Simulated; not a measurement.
**Single-point calculation of B24HN23 (charge −1) (part 2 of 2)**

B24HN23 (defect cell, 48 atoms in the cell, total charge −1); DFT PBE, scalar-relativistic, plane waves, PAW, spin-polarised; cutoff 420 eV, 2×2×2 k-mesh, Gaussian smearing of 0.05 eV, collinear spins. The structure derives from an entry of the Crystallography Open Database.

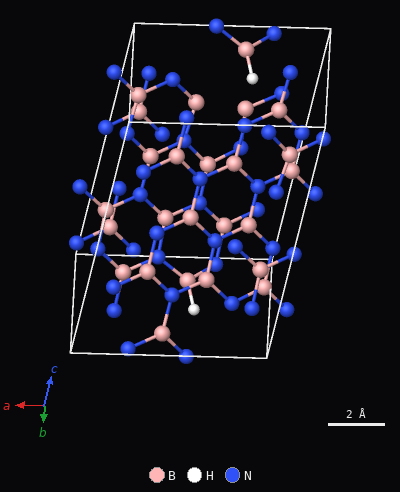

Figure 1. The structure as given in the input (ball-and-stick view of the cell of the calculation, seen at an oblique angle; bonded neighbours outside the cell are drawn too). An atom can appear more than once, as a periodic image.

Output, continued:
```
  k-point 0 ↑: bands = ["-13.2653", "-12.7337", "-11.7372", "-11.7323", "-11.7303", "-11.7270", "-11.6707", "-11.6693", "-11.4438", "-11.4221", "-11.3563", "-11.3287", "-11.1159", "-10.5845", "-10.1175", "-10.1089", "-10.1064", "-9.8141", "-9.6703", "-9.5266", "-9.5176", "-9.4916", "-9.0989", "-4.4388", "-4.4312", "-4.4219", "-4.1008", "-3.9229", "-3.8863", "-3.4682", "-3.4651", "-2.9317", "-2.7754", "-2.7084", "-2.6809", "-2.4794", "-2.2455", "-2.0700", "-1.6174", "-1.0627", "-1.0538", "-1.0401", "-1.0325", "-1.0301", "-1.0256", "-0.7537", "-0.6839", "-0.6668", "-0.3213", "-0.2249", "0.3288", "0.3365", "0.3440", "0.3481", "0.4212", "0.5105", "0.5427", "0.5578", "0.5624", "0.5680", "0.5720", "0.5848", "0.6379", "0.6831", "0.8067", "0.8550", "0.8770", "0.9776", "1.1213", "1.1419", "1.2122", "1.2505", "1.3103", "1.4849", "1.5712", "1.6989", "1.8542", "2.4015", "2.4980", "2.8439", "2.9084", "3.0554", "3.1640", "3.1700", "3.3392", "3.5385", "3.5863", "3.8953", "4.1022", "4.2653", "4.3989", "4.4082", "4.7213", "5.3215", "8.7119", "8.9917", "9.1762", "9.2215", "9.3130", "9.3464", "9.3567", "9.5378", "9.7584", "10.0448", "10.2892", "10.7073", "11.1535", "12.0732", "12.2905", "12.3944", "12.4277", "12.4609", "12.5932", "12.6430", "12.6953", "12.8020", "12.8518", "12.9352", "13.0705", "13.1526", "14.1596", "14.3590", "14.4410", "14.4663", "14.5932", "14.6533", "14.8506", "14.9718", "15.1471", "15.3127", "15.3904", "15.4721", "15.5409", "15.5828", "15.7311", "15.8446", "16.0654", "16.1369", "16.1578", "16.3676", "16.4707", "16.6252", "16.8369"]
  k-point 1 ↑: bands = ["-12.9043", "-12.8230", "-12.4800", "-12.2165", "-12.0622", "-12.0597", "-11.6736", "-11.4771", "-10.7969", "-10.7941", "-10.7529", "-10.7487", "-10.5171", "-10.4280", "-10.2948", "-10.2606", "-10.2471", "-10.1465", "-9.8951", "-9.8404", "-9.8339", "-9.6759", "-9.4808", "-4.1385", "-4.0872", "-3.8342", "-3.6461", "-3.4533", "-3.1740", "-3.1655", "-3.1375", "-3.1341", "-3.1262", "-3.1172", "-2.8656", "-2.8287", "-2.7618", "-2.4366", "-1.9902", "-1.4118", "-1.3918", "-1.3168", "-1.1207", "-1.0332", "-0.9954", "-0.9800", "-0.9148", "-0.8643", "-0.6315", "-0.6220", "-0.5843", "-0.0672", "0.0284", "0.2522", "0.2591", "0.3037", "0.3112", "0.3576", "0.5743", "0.7178", "0.7600", "0.8127", "0.9739", "1.0824", "1.1714", "1.3141", "1.5295", "1.5396", "1.6012", "1.6597", "1.7003", "1.8192", "1.9414", "2.0538", "2.2704", "2.3629", "2.4038", "2.5096", "2.5366", "2.5500", "2.6162", "2.7314", "2.8071", "2.8348", "2.9110", "2.9948", "3.1067", "3.4785", "3.5904", "3.8642", "4.2132", "4.3758", "4.4119", "5.2683", "8.8646", "9.1711", "9.3373", "9.8369", "9.9688", "10.1285", "10.1645", "10.3720", "10.4231", "10.6313", "10.6407", "10.7165", "10.7268", "10.7930", "10.8695", "10.9094", "11.2065", "11.2581", "11.3876", "12.1095", "12.6758", "12.8798", "13.0141", "13.7971", "14.4198", "14.5744", "14.6895", "14.8107", "14.8757", "14.9141", "14.9658", "14.9869", "15.0213", "15.0424", "15.0730", "15.2158", "15.3504", "15.4231", "15.6147", "15.7031", "15.8281", "15.9219", "15.9521", "16.0771", "16.0901", "16.1282", "16.3050", "16.4517", "16.4995"]
  k-point 2 ↑: bands = ["-12.8499", "-12.8417", "-12.4301", "-12.3477", "-12.0889", "-12.0606", "-11.7262", "-11.2656", "-10.7907", "-10.7866", "-10.7826", "-10.7757", "-10.5048", "-10.4245", "-10.3410", "-10.2849", "-10.2365", "-10.2040", "-9.9049", "-9.8669", "-9.8630", "-9.5787", "-9.4465", "-4.1195", "-4.1149", "-3.7287", "-3.6758", "-3.4919", "-3.1749", "-3.1660", "-3.1507", "-3.1373", "-3.1273", "-3.0940", "-2.8703", "-2.8595", "-2.8042", "-2.5515", "-1.7732", "-1.4117", "-1.4012", "-1.2456", "-1.1024", "-1.0151", "-1.0008", "-0.9304", "-0.8298", "-0.7095", "-0.6220", "-0.6140", "-0.5694", "-0.1841", "-0.0578", "0.2046", "0.2758", "0.2814", "0.2851", "0.3003", "0.3466", "0.4969", "0.6912", "0.7023", "0.8078", "1.1027", "1.3126", "1.5243", "1.5316", "1.5732", "1.5780", "1.6886", "1.6926", "1.8600", "1.8785", "1.9630", "2.0348", "2.1875", "2.2435", "2.3889", "2.3920", "2.4059", "2.7336", "2.8257", "3.0463", "3.1153", "3.2478", "3.3243", "3.3987", "3.6028", "3.6905", "3.7936", "4.0193", "4.2130", "4.4807", "5.3193", "8.5276", "8.9618", "9.3563", "9.8567", "9.9910", "10.1596", "10.1669", "10.3992", "10.4499", "10.5986", "10.6300", "10.7117", "10.8514", "10.8720", "11.0581", "11.1779", "11.4799", "11.5582", "11.6804", "11.8867", "12.2669", "12.6662", "13.1619", "13.5535", "13.8863", "14.0440", "14.1760", "14.1875", "14.3544", "14.4641", "14.5221", "14.9070", "15.1205", "15.2204", "15.2772", "15.4667", "15.5237", "15.6028", "15.6937", "15.7682", "15.9180", "16.0422", "16.0902", "16.1136", "16.1715", "16.2343", "16.2527", "16.3662", "16.4313"]
  k-point 7 ↓: bands = ["-12.8527", "-12.7938", "-12.5405", "-12.2673", "-12.0984", "-12.0627", "-11.6309", "-11.4555", "-10.8143", "-10.8070", "-10.7772", "-10.7650", "-10.4858", "-10.4017", "-10.2747", "-10.2364", "-10.2322", "-10.1656", "-9.8906", "-9.8518", "-9.8349", "-9.6819", "-9.4826", "-4.1422", "-4.0852", "-3.8425", "-3.6482", "-3.4534", "-3.1754", "-3.1608", "-3.1385", "-3.1366", "-3.1280", "-3.1185", "-2.8623", "-2.8206", "-2.7582", "-2.4254", "-1.9653", "-1.4061", "-1.3974", "-1.2326", "-1.0302", "-0.9990", "-0.9844", "-0.8748", "-0.6387", "-0.6148", "-0.5993", "-0.4296", "-0.3534", "-0.1478", "-0.0561", "-0.0283", "0.0263", "0.0783", "0.2462", "0.2611", "0.2969", "0.3162", "0.3485", "0.3892", "0.7398", "1.0311", "1.3662", "1.5277", "1.5374", "1.6487", "1.6823", "1.7120", "1.8789", "1.9174", "1.9499", "1.9978", "2.0131", "2.0865", "2.1073", "2.2448", "2.3704", "2.4130", "2.7115", "2.8708", "3.3124", "3.3593", "3.5148", "3.5278", "3.5798", "3.6459", "3.7290", "3.8949", "3.9600", "4.0767", "4.2036", "5.2490", "9.0142", "9.2489", "9.3231", "9.3666", "9.5853", "10.1336", "10.1874", "10.3100", "10.3392", "10.3728", "10.4943", "10.6698", "10.8531", "10.9554", "11.3178", "11.4681", "11.6593", "11.8202", "12.0127", "12.2623", "12.5139", "12.8079", "13.0011", "13.1773", "13.3952", "13.5587", "13.6310", "13.7774", "13.7813", "13.9190", "14.1618", "15.1036", "15.1384", "15.2384", "15.3309", "15.3784", "15.5091", "15.5340", "15.8180", "15.9849", "16.0070", "16.1207", "16.1587", "16.2812", "16.3859", "16.4053", "16.4341", "16.4887", "16.5097"]
--- Löwdin populations: 48 sites ---
  site symbol       q [e]    m [muB]
     0      B      2.6123    -0.0000
     1      B      2.6287    -0.0000
     2      B      2.6218    -0.0000
     3      B      2.6181    -0.0000
     4      B      2.6152    -0.0000
     5      B      2.6159    -0.0000
     6      B      2.6202    -0.0000
     7      B      2.6259    -0.0000
     8      B      2.6195    -0.0000
     9      B      2.6188    -0.0000
    10      B      2.6257    -0.0000
    11      B      2.6216    -0.0000
    12      B      2.8997     0.0000
    13      B      2.6420    -0.0000
    14      B      2.8967     0.0000
    15      B      2.6502    -0.0000
    16      B      2.6298    -0.0000
    17      B      2.6443     0.0000
    18      B      2.6371     0.0000
    19      B      2.6536    -0.0000
    20      B      2.6416    -0.0000
    21      B      2.6439     0.0000
    22      B      2.6276    -0.0000
    23      B      2.8073    -0.0000
    24      H      0.9725     0.0000
    25      N      5.3459     0.0000
    26      N      5.3382     0.0000
    27      N      5.3268    -0.0000
    28      N      5.3477     0.0000
    29      N      5.3271    -0.0000
    30      N      5.3459    -0.0000
    31      N      5.3463     0.0000
    32      N      5.3465     0.0000
    33      N      5.3381    -0.0000
    34      N      5.3369    -0.0000
    35      N      5.3373     0.0000
    36      N      5.3364     0.0000
    37      N      5.3395     0.0000
    38      N      5.3390     0.0000
    39      N      5.3411     0.0000
    40      N      5.3427     0.0000
    41      N      5.3423     0.0000
    42      N      5.3446     0.0000
    43      N      5.3439     0.0000
    44      N      5.3430     0.0000
    45      N      5.3427     0.0000
    46      N      5.3396     0.0000
    47      N      5.3444     0.0000
  spilling = 0.007268 (of n_electrons = 189.000000)
--- Bader charges: 48 sites ---
  site symbol  charge [e]  shift [e]    m [muB]
     0      B      2.2149     0.0005     0.0000
     1      B      2.2073     0.0005     0.0000
     2      B      2.2088     0.0005     0.0000
     3      B      2.2144     0.0005     0.0000
     4      B      2.2152     0.0005     0.0000
     5      B      2.2160     0.0005     0.0000
     6      B      2.2126     0.0005     0.0000
     7      B      2.2108     0.0005     0.0000
     8      B      2.2126     0.0005     0.0000
     9      B      2.2140     0.0005     0.0000
    10      B      2.2069     0.0005     0.0000
    11      B      2.2115     0.0005     0.0000
    12      B      1.3602     0.0005     0.0000
    13      B      2.1892     0.0005     0.0000
    14      B      1.3593     0.0005     0.0000
    15      B      2.1952     0.0005     0.0000
    16      B      2.1858     0.0005     0.0000
    17      B      2.2002     0.0005     0.0000
    18      B      2.1970     0.0005     0.0000
    19      B      2.1931     0.0005     0.0000
    20      B      2.1933     0.0005     0.0000
    21      B      2.1886     0.0005     0.0000
    22      B      2.1870     0.0005     0.0000
    23      B      2.0570     0.0005     0.0000
    24      H     -0.6556     0.0001     0.0000
    25      N     -2.2348     0.0005     0.0000
    26      N     -2.2040     0.0005     0.0000
    27      N     -2.2563     0.0006     0.0000
    28      N     -2.2300     0.0005     0.0000
    29      N     -2.2565     0.0006     0.0000
    30      N     -2.2491     0.0005     0.0000
    31      N     -2.2350     0.0005     0.0000
    32      N     -2.2309     0.0005     0.0000
    33      N     -2.2430     0.0006     0.0000
    34      N     -2.2051     0.0005     0.0000
    35      N     -2.2425     0.0006     0.0000
    36      N     -2.2348     0.0005     0.0000
    37      N     -2.2319     0.0005     0.0000
    38      N     -2.2364     0.0005     0.0000
    39      N     -2.2315     0.0005     0.0000
    40      N     -2.2358     0.0005     0.0000
    41      N     -2.2336     0.0005     0.0000
    42      N     -2.2345     0.0005     0.0000
    43      N     -2.2340     0.0005     0.0000
    44      N     -2.2339     0.0005     0.0000
    45      N     -2.2356     0.0005     0.0000
    46      N     -2.2319     0.0005     0.0000
    47      N     -2.2342     0.0005     0.0000
  estimated error of the sums over rays = 5.1e-4 e
```

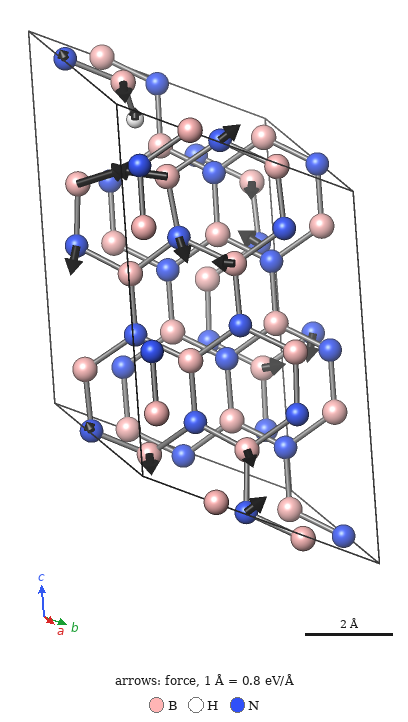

Figure 2. Forces on the atoms as black arrows (ball-and-stick view of the cell of the calculation, seen slightly off an axis); the smallest are left out. The largest act on B13, B15 (1.07 eV/Å); N30 (0.57 eV/Å); N28 (0.52 eV/Å); N27 (0.50 eV/Å), among others. Atoms are counted from 1 in the order of the input and aren't labelled in the picture. The geometry is not a stationary point of this energy.

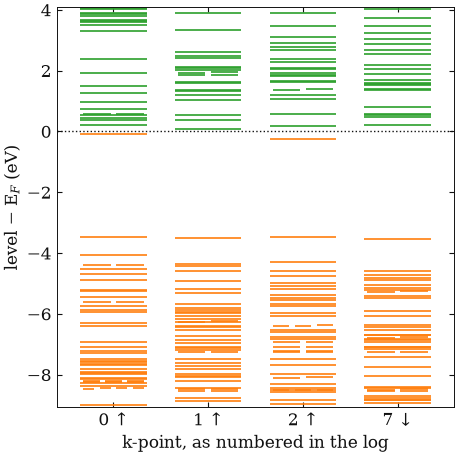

Figure 3. Kohn–Sham levels near the Fermi level (dotted) at the few k-points that the log prints; levels within 0.02 eV of each other stand side by side. The system is metallic on the full mesh.

This output came from the following input.

The input:
```yaml
crystal:
  lattice:
    - [3.74736, -2.163539, -6.6357]
    - [3.74736, -2.163539, 6.6357]
    - [-7.49472, -4.327079, 0.0]
  atoms:
    - { symbol: B, position: [0.7100582709, 0.9570158772, 0.8400657123] }
    - { symbol: B, position: [0.2024996067, 0.4645166964, 0.8405580092] }
    - { symbol: B, position: [0.3771016564, 0.6230837755, 0.6735374982] }
    - { symbol: B, position: [0.8759386276, 0.124573779, 0.6733963326] }
    - { symbol: B, position: [0.0440477964, 0.2896874419, 0.5068942791] }
    - { symbol: B, position: [0.5450263123, 0.7885383127, 0.5066376755] }
    - { symbol: B, position: [0.710424873, 0.9562973427, 0.3398781622] }
    - { symbol: B, position: [0.2089450512, 0.4579375309, 0.3400579602] }
    - { symbol: B, position: [0.369051681, 0.6309254805, 0.1733592112] }
    - { symbol: B, position: [0.8761993031, 0.1239004089, 0.1732601248] }
    - { symbol: B, position: [0.0357902124, 0.2980349071, 0.0068779278] }
    - { symbol: B, position: [0.5403458614, 0.7932814466, 0.0066294794] }
    - { symbol: B, position: [0.6189526604, 0.3343183448, 0.8092053919], spin: 0.2 }
    - { symbol: B, position: [0.1318085571, 0.8757875168, 0.8258469877] }
    - { symbol: B, position: [0.3330105115, 0.0474903001, 0.6659441283], spin: 0.2 }
    - { symbol: B, position: [0.8012293748, 0.5340571322, 0.6579285358] }
    - { symbol: B, position: [0.9755359014, 0.7092279361, 0.4953572369] }
    - { symbol: B, position: [0.4676325969, 0.1993454883, 0.4865730357] }
    - { symbol: B, position: [0.630720318, 0.3755293592, 0.3262488555] }
    - { symbol: B, position: [0.1322171751, 0.8664170033, 0.323775017] }
    - { symbol: B, position: [0.2906136631, 0.036906907, 0.1565720825] }
    - { symbol: B, position: [0.7908535057, 0.5354145345, 0.1555371698] }
    - { symbol: B, position: [0.9567508531, 0.6922915869, -0.0135330783] }
    - { symbol: B, position: [0.4253310264, 0.2417836616, 0.0024314342], spin: 0.2 }
    - { symbol: H, position: [0.3621605584, 0.3053987382, 0.9058400986], spin: 0.2 }
    - { symbol: "N", position: [0.9651049659, 0.702185156, 0.8238865026] }
    - { symbol: "N", position: [0.1529456844, 0.8805606766, 0.6647932845] }
    - { symbol: "N", position: [0.6343493976, 0.3613789747, 0.6548423282] }
    - { symbol: "N", position: [0.8044840631, 0.5400441827, 0.4935202518] }
    - { symbol: "N", position: [0.3053627785, 0.0327859896, 0.490484857] }
    - { symbol: "N", position: [0.4614316997, 0.2054824639, 0.3226232484] }
    - { symbol: "N", position: [0.9651033012, 0.7014787191, 0.3237407353] }
    - { symbol: "N", position: [0.1251680753, 0.8641653313, 0.1548105135] }
    - { symbol: "N", position: [0.6188172159, 0.3819123446, 0.159819845] }
    - { symbol: "N", position: [0.7850605621, 0.5151378484, -0.0185156909] }
    - { symbol: "N", position: [0.2848256942, 0.0483331585, -0.0072015763] }
    - { symbol: "N", position: [0.8746078752, 0.1260034992, 0.8400599955] }
    - { symbol: "N", position: [0.3725647756, 0.6274437164, 0.8400591525] }
    - { symbol: "N", position: [0.5461163832, 0.7874089307, 0.6733366599] }
    - { symbol: "N", position: [0.0409653859, 0.2930711019, 0.6736152716] }
    - { symbol: "N", position: [0.2114665649, 0.4555037367, 0.5067473575] }
    - { symbol: "N", position: [0.7121497936, 0.9549563766, 0.5067090268] }
    - { symbol: "N", position: [0.8783339525, 0.1219484604, 0.3400465974] }
    - { symbol: "N", position: [0.3749647767, 0.625291317, 0.3400007013] }
    - { symbol: "N", position: [0.5398018256, 0.7936146944, 0.1733022728] }
    - { symbol: "N", position: [0.0403326813, 0.2932379996, 0.1734164316] }
    - { symbol: "N", position: [0.1948683956, 0.4719877442, 0.0073782441] }
    - { symbol: "N", position: [0.709330672, 0.9574631658, 0.0066313259] }
magnetization:
  spin_polarized: true
total_charge: -1
basis:
  ecutwfc: 420
  fft_grid_basis: typed
kpoints:
  mp_grid: { grid: [2, 2, 2] }
hamiltonian:
  xc: pbe
  pseudopotentials: { kind: paw }
scf:
  occupations: { method: gaussian, width: 0.05 }
output:
  forces: true
  stress: false
  eigenvalues: true
  bader: true
  write_density: true
  volumetric_format: npy
  populations: true
```

Run as:
```bash
dft run input.yaml --threads 4 --pin off --max-ram 10240MiB --backend cpu --events-out ev --progress --plain --runs-dir out
```

Results in brief:

```csv
quantity,value
outcome,converged
electrons treated,189
free energy,−12634.6881 eV
Fermi energy,8.786 eV
gap on the k-point mesh,none (metallic)
net moment of the cell,0.00 μB
integrated absolute moment,0.00 μB
largest force (length of the vector),1.069 eV/Å
hardware,"4 threads of Arm Neoverse V2, 24 GiB of memory available, shared host"
wall time,2.5 min (CPU time 9.9 min)
peak memory,1.9 GiB
```

Warnings of the run: starting moments were lost or changed. The cell is charged and computed with a neutralising background, so its energy and pressure depend on the cell and aren't those of a real crystal.
